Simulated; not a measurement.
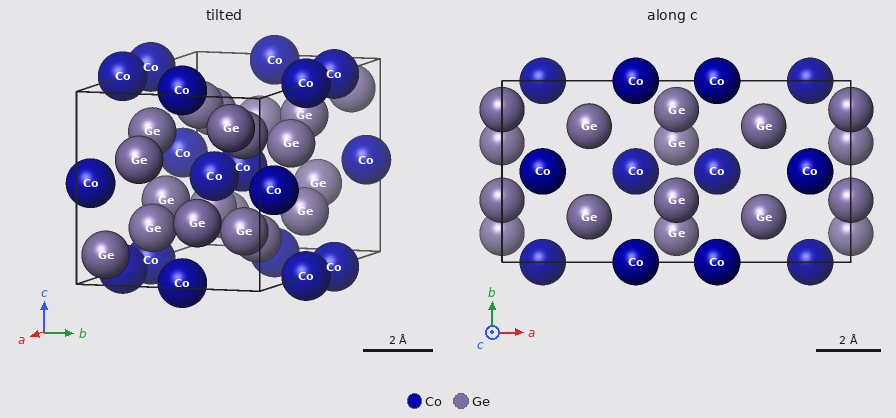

The image is a spheres-only drawing of a crystal, viewed slightly off an axis and along the c axis. Lines trace the edges of the conventional unit cell.

CoGe₂, space group Cmce (No. 64), a = 10.917 Å, b = 5.672 Å, c = 5.675 Å, α = 90.00°, β = 90.00°, γ = 90.00°. Provenance: a structure listed in the Materials Project. Earlier steps of the study, as a rule a relaxation of our own, may have changed the cell and positions, so they can lie some per cent off the listed ones. The program was used for an electronic-structure calculation on it.

This one geometry was computed with an electronic-structure code (DFT, plane waves, PAW) at three levels of theory: PBEsol, r2SCAN and PBE.

Which level gives the highest pressure at this volume, and what does that say about its equilibrium volume?

Answer. Highest: PBE (0.0 GPa), which points to the largest equilibrium volume. Lowest, with the smallest volume: PBEsol (-5.9 GPa). Levels within 0.5 GPa of each other can't be told apart.

How does the band gap change with the level of theory?

Answer. All levels give a metal.

Collect the results in a table.

Answer.
| level | cutoff (eV) | k-mesh of the run's cell | gap (eV) | pressure (GPa) |
| --- | --- | --- | --- | --- |
| PBEsol | 420 | 8×8×8 | metal | -5.9 |
| r2SCAN | 500 | 8×8×8 | metal | -4.8 |
| PBE | 420 | 8×8×8 | metal | 0.0 |

Gaps are taken on the k-mesh or band path of each run.

Wall-clock times with 12 atoms in the input: PBE single point, 1.9 min; PBEsol single point, 2.1 min; r2SCAN single point, 3.7 min. They ran on 4 threads of Arm Neoverse V2. Launch command: `dft run input.yaml --threads 4 --pin off --max-ram 8192MiB --backend cpu --events-out ev --progress --plain --runs-dir out`. Each time covers all that its run computed. The hosts were shared, so the times are rough. The program was a development build.
